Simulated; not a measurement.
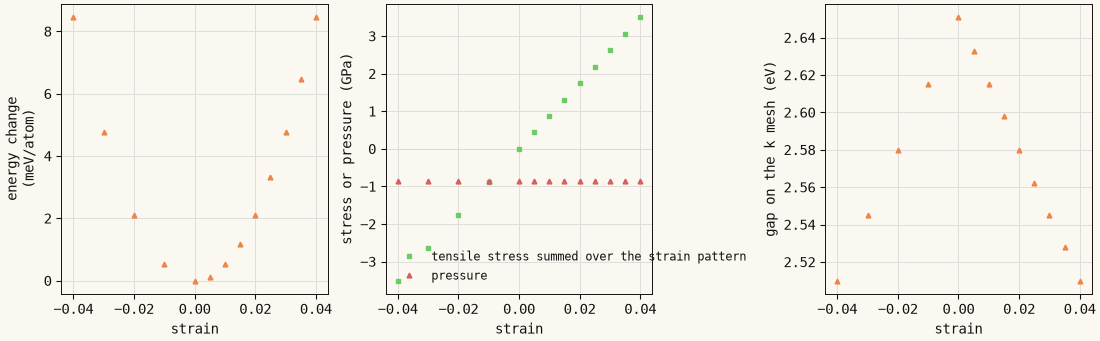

The picture above shows the energy change, tensile stress summed over the strain pattern, pressure and gap on the k mesh against strain for ZnS, space group F-43m (No. 216).

The given structure:
```xyz
2
Lattice="0.0000 2.7046 2.7046 2.7046 0.0000 2.7046 2.7046 2.7046 0.0000" Properties=species:S:1:pos:R:3 pbc="T T T"
Zn    0.0000    0.0000    0.0000
S     4.0570    4.0570    4.0570
```

How it was computed, with an electronic-structure code: homogeneous strain of a crystal along one Voigt pattern with engineering shear, fractional coordinates fixed, by plane-wave density functional theory with PAW datasets, free energies less that of the undisturbed cell, pressure positive in compression; scalar-relativistic. Level: r2SCAN, no spin polarisation.

- wave cutoff: 500 eV
- k mesh: 8×8×8
- occupations: Gaussian
- smearing width: 0.05 eV
- k shift: (0, 0, 0) (mesh steps)
- start: as given
- strain pattern: (1, -1, 0, 0, 0, 0) (xx yy zz yz xz xy with engineering shear)

The points at strain −0.03, −0.01, 0.02 and 0.04 follow from computed ones by symmetry.

### Where is the energy change lowest, and are there other minima?

The lowest computed point is at strain 0.000 (0.00 meV/atom), and no other minimum shows.

### How does the tensile stress summed over the strain pattern vary with strain?

It rises from −3.507 GPa at strain −0.040 to 3.507 GPa at 0.040, and changes sign near 0.000.

Keep in mind: reference crystal is not relaxed.

The computed values:

| strain | energy change (meV/atom) | tensile stress summed over the strain pattern (GPa) | pressure (GPa) | gap on the k mesh (eV) |
| --- | --- | --- | --- | --- |
| −0.040 | 8.46 | −3.507 | −0.858 | 2.510 |
| −0.030 | 4.76 | −2.626 | −0.859 | 2.545 |
| −0.020 | 2.11 | −1.748 | −0.860 | 2.580 |
| −0.010 | 0.53 | −0.874 | −0.861 | 2.615 |
| 0.000 | 0.00 | 0.000 | −0.861 | 2.651 |
| 0.005 | 0.13 | 0.437 | −0.861 | 2.633 |
| 0.010 | 0.53 | 0.874 | −0.861 | 2.615 |
| 0.015 | 1.19 | 1.311 | −0.860 | 2.598 |
| 0.020 | 2.11 | 1.748 | −0.860 | 2.580 |
| 0.025 | 3.31 | 2.187 | −0.860 | 2.562 |
| 0.030 | 4.76 | 2.626 | −0.859 | 2.545 |
| 0.035 | 6.48 | 3.066 | −0.859 | 2.528 |
| 0.040 | 8.46 | 3.507 | −0.858 | 2.510 |

Time and hardware: 9 of the runs behind this (r2SCAN single point; inputs of 2 atoms) took 5.2 to 24 s of wall time each (median 18 s), on one thread of Arm Neoverse N1 or Arm Neoverse V1. Launch command: `dft run input.yaml --threads 1 --pin off --max-ram 2560MiB --backend cpu --events-out ev --progress --plain --runs-dir out`. The hosts were shared, and the program was a development build.
